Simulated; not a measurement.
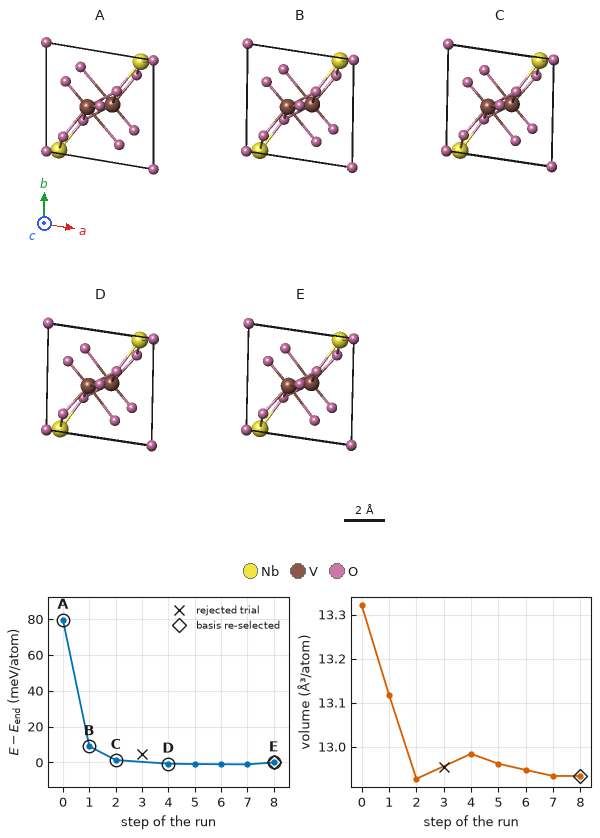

Frames of a relaxation of crystalline NbVO$_{5}$ (set up in P-1), marked on the history of the run. The picture is a ball-and-stick view of the cell of the calculation, seen along the c axis.

Case: 2 of 4 Nb sites taken by V, cell and atoms relaxed.

The calculation used DFT PBEsol, scalar-relativistic, plane waves, PAW.

Input
```yaml
crystal:
  lattice:
    - [-0.0447460011, -3.6805285274, 4.1646470635]
    - [0.0447460011, -3.6805285274, -4.1646470635]
    - [6.0831539988, 1.8402642637, 0.0173539199]
  atoms:
    - { symbol: Nb, position: [0.8832137028, 0.9692184452, 0.7048642961] }
    - { symbol: V, position: [0.3832137028, 0.4692184452, 0.7048642961], spin: 2.0 }
    - { symbol: Nb, position: [0.1167862972, 0.0307815548, 0.2951357039] }
    - { symbol: V, position: [0.6167862972, 0.5307815548, 0.2951357039], spin: 2.0 }
    - { symbol: O, position: [0.6802695887, 0.1723213837, 0.705181945] }
    - { symbol: O, position: [0.1802695887, 0.6723213837, 0.705181945] }
    - { symbol: O, position: [0.3197304113, 0.8276786163, 0.294818055] }
    - { symbol: O, position: [0.8197304113, 0.3276786163, 0.294818055] }
    - { symbol: O, position: [0.0, 0.0, 0.0] }
    - { symbol: O, position: [0.5, 0.5, 0.0] }
    - { symbol: O, position: [0.3434619621, 0.3397467189, 0.3664173621] }
    - { symbol: O, position: [0.8434619621, 0.8397467189, 0.3664173621] }
    - { symbol: O, position: [0.6565380379, 0.6602532811, 0.6335826379] }
    - { symbol: O, position: [0.1565380379, 0.1602532811, 0.6335826379] }
basis:
  ecutwfc: 420
kpoints:
  mp_grid: { grid: [6, 6, 6] }
hamiltonian:
  xc: pbesol
scf:
  occupations: { method: gaussian, width: 0.02 }
output:
  forces: true
  stress: true
  eigenvalues: true
  populations: true
magnetization:
  spin_polarized: true
relax:
  adjacent_minimum: "off"
  f_tol: 0.015
  max_steps: 60
  cell: { stress_tol: 0.15 }
```

Command:
```bash
dft run input.yaml --threads 2 --pin off --max-ram 5120MiB --backend cpu --events-out ev --progress --plain --runs-dir out
```

What happens along the run?

The run was cut off at its time limit before the relaxation converged, so the last structure is only a point on the way. Over 6 accepted moves (8 points after the start) the energy falls by 79.6 meV per atom. Largest force component: 3.4 eV/Å at the start, 0.016 eV/Å at the end. Pressure: 1.07 GPa at the start and −0.11 GPa at the end. The line search rejected the trial step at point 3 of the run, counted from 0. At 1 point the geometry stayed and the basis and grid were re-selected for the new cell (energy shift of 1.1 meV per atom at most each time). The largest moves relative to the cell, 0.19 Å, are those of O5 and O7. O5 goes roughly along [−3 1 0]. By element the largest moves are O 0.19 Å, Nb 0.07 Å, V 0.06 Å. The volume changes by −2.9 %, with a 5.558 → 5.439 Å (−2.1 %), b 5.558 → 5.441 Å (−2.1 %), c 6.355 → 6.405 Å (+0.8 %), α 100.7° → 100.5°, β 101.4° → 101.8°, γ 97.1° → 94.6°. Near-neighbour distances that change, for instance: V2–O5 2.474 → 2.176 Å, V2–O13 1.922 → 1.844 Å, V2–O6 1.691 → 1.613 Å, Nb1–O14 1.922 → 1.997 Å. Among the angles between lasting bonds that change: O10–V2–O11 158.4° → 163.0°, Nb1–O5–V2 179.9° → 175.5°, O6–V2–O11 100.8° → 96.4°. The space group stays P-1 (No. 2). The program noted that the starting moments weren't kept. Cost: 18 min on 2 threads of Intel(R) Xeon(R) Platinum 8375C CPU @ 2.90GHz (Ice Lake), on a shared host, peak memory 2.1 GiB. Energy changes below include the shifts from bases selected anew. From step 0 to 1: O atoms move most (0.14 Å), volume −1.5 %, energy −70.6 meV per atom. From step 1 to 2: O atoms move most (0.04 Å), volume −1.5 %, energy −7.7 meV per atom. From step 2 to 4: O atoms move most (0.06 Å), volume +0.4 %, energy −2.1 meV per atom. From step 4 to 8: volume −0.4 %, energy +0.7 meV per atom.

```
step  E − E(0), meV/atom  largest force component, eV/Å  pressure, GPa  volume, Å³/atom                      note
   0                0.00                         3.3600           1.07           13.321                          
   1              -70.60                         1.3398          -1.68           13.118                          
   2              -78.27                         0.3030           0.86           12.927                          
   3              -75.09                         0.7477          -0.88           12.954                  rejected
   4              -80.33                         0.0508          -0.13           12.984                          
   5              -80.52                         0.0299           0.00           12.962                          
   6              -80.62                         0.0228           0.01           12.948                          
   7              -80.69                         0.0148           0.04           12.934                          
   8              -79.64                         0.0163          -0.11           12.934  same geometry, new basis
```
